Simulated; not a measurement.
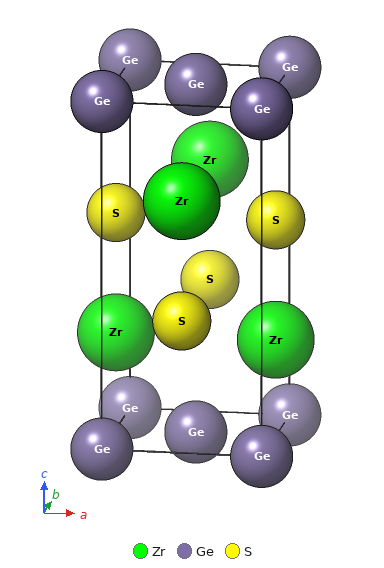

A spheres-only rendering, viewed slightly off an axis. The lines enclose the simulation cell; boundary atoms appear with their images.

The run was set up as follows:
```yaml
crystal:
  lattice:
    - [3.6481564856, 0.0, 0.0]
    - [0.0, 3.6481564856, 0.0]
    - [0.0, 0.0, 8.0944900865]
  atoms:
    - { symbol: Zr, position: [0.0, 0.5, 0.276110486] }
    - { symbol: Zr, position: [0.5, 0.0, 0.723889514] }
    - { symbol: Ge, position: [0.0, 0.0, 0.0] }
    - { symbol: Ge, position: [0.5, 0.5, 0.0] }
    - { symbol: S, position: [0.0, 0.5, 0.6208667555] }
    - { symbol: S, position: [0.5, 0.0, 0.3791332445] }
basis:
  ecutwfc: 420
kpoints:
  mp_grid: { grid: [10, 10, 6] }
  band_path:
    path:
      - [[0.0, 0.0, 0.0], [0.0, 0.5, 0.0], [0.5, 0.5, 0.0], [0.0, 0.0, 0.0], [0.0, 0.0, 0.5], [0.0, 0.5, 0.5], [0.5, 0.5, 0.5], [0.0, 0.0, 0.5]]
      - [[0.0, 0.5, 0.0], [0.0, 0.5, 0.5]]
      - [[0.5, 0.5, 0.0], [0.5, 0.5, 0.5]]
    npoints: 14
hamiltonian:
  xc: pbe
scf:
  occupations: { method: gaussian, width: 0.1 }
  n_extra_bands: 15
output:
  forces: true
  stress: true
  eigenvalues: true
  populations: true
  dos: { projected: true, de: 0.02, nscf_kmesh: { grid: [15, 15, 9] } }
  bader: true
  write_density: true
  write_potential: true
  elf: true
  volumetric_format: npy
```
Run as:
```sh
dft run input.yaml --threads 1 --pin off --max-ram 2560MiB --backend cpu --events-out ev --progress --plain --runs-dir out
```

Setup: unnamed code, DFT PBE, scalar-relativistic, plane waves, PAW; a 420 eV plane-wave basis, 10×10×6 k-points, Gaussian smearing of 0.1 eV, no spin polarisation.

> How charged are the atoms, by the Bader scheme?

Zr +1.71 e; Ge -0.54 e; S -1.17 e.

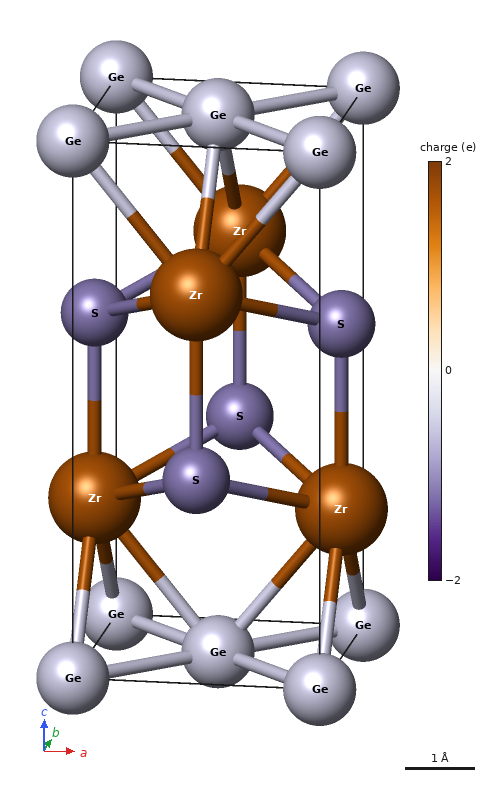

The atoms coloured by those charges.

Its origin is a structure as deposited in the Crystallography Open Database. Earlier steps of the study may have refined or changed the cell and positions. A calculation with the program used it as input.

Timing: a run of the PBE single point behind this (6 atoms in its input) took 89 s (wall time) on one thread of Intel Xeon Platinum 8559C (Emerald Rapids). The host was shared, so the time is rough. The program was a development build.
